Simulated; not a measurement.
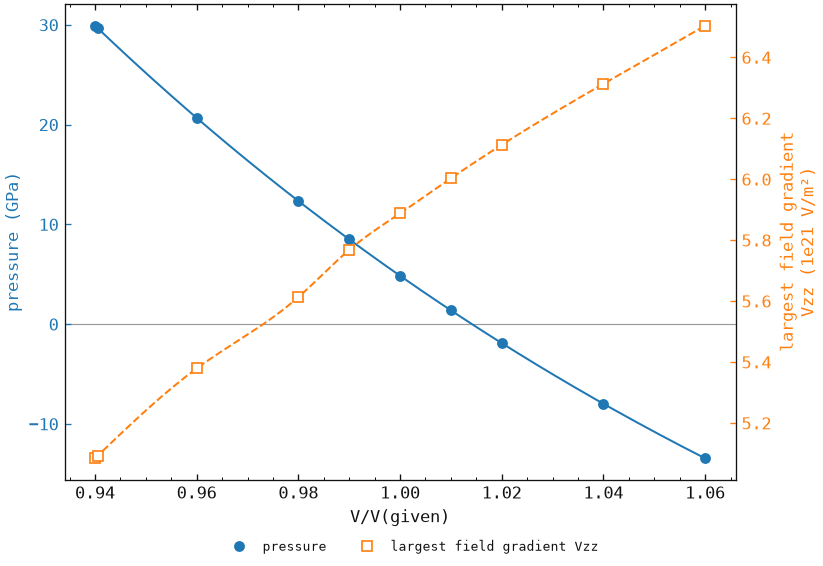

Pressure and largest field gradient Vzz against V/V(given) for TaN, space group P-6m2 (No. 187).

V(given) is 10.78 Å³/atom.

The pressure falls from 29.9 GPa at V/V(given) 0.9400 to −13.4 GPa at 1.0600, and changes sign near 1.014. The largest field gradient Vzz rises from 5.084 1e21 V/m² at V/V(given) 0.9400 to 6.504 1e21 V/m² at 1.0600. The volume at zero pressure from a fit of the pressures is 10.9 Å³/atom. The bulk modulus from that fit is 335 GPa.

How it was computed, with an electronic-structure code: periodic Kohn-Sham DFT of a crystal at fixed atoms, scaled to the stated factor times the given cell; pressure positive in compression. Level: PBE.

method all-electron PAW; relativity scalar; k mesh 12×12×10; occupations Fermi–Dirac; smearing width 0.02 eV; nucleus Gaussian.

Cell as given: a = 2.938 Å, b = 2.938 Å, c = 2.883 Å, α = 90.00°, β = 90.00°, γ = 120.00°; 2 atoms.

Keep in mind: field gradient without spin-orbit coupling on heavy atoms; no gap: field gradients move with the k mesh; no spin-orbit coupling on heavy atoms; the atomic fractions, and in a volume scan the shape, are frozen while scaling, which makes layered, chain and framework solids too stiff.

Run times: 10 timed runs behind this (inputs of 2 atoms) took 26 to 38 s of wall time each (median 27 s), on one thread of Arm Neoverse V2. Launch command: `dft run input.yaml --threads 1 --pin off --max-ram 3072MiB --backend cpu --events-out ev --progress --plain --runs-dir out`. The hosts were shared, so the times are rough. The program was a development build.
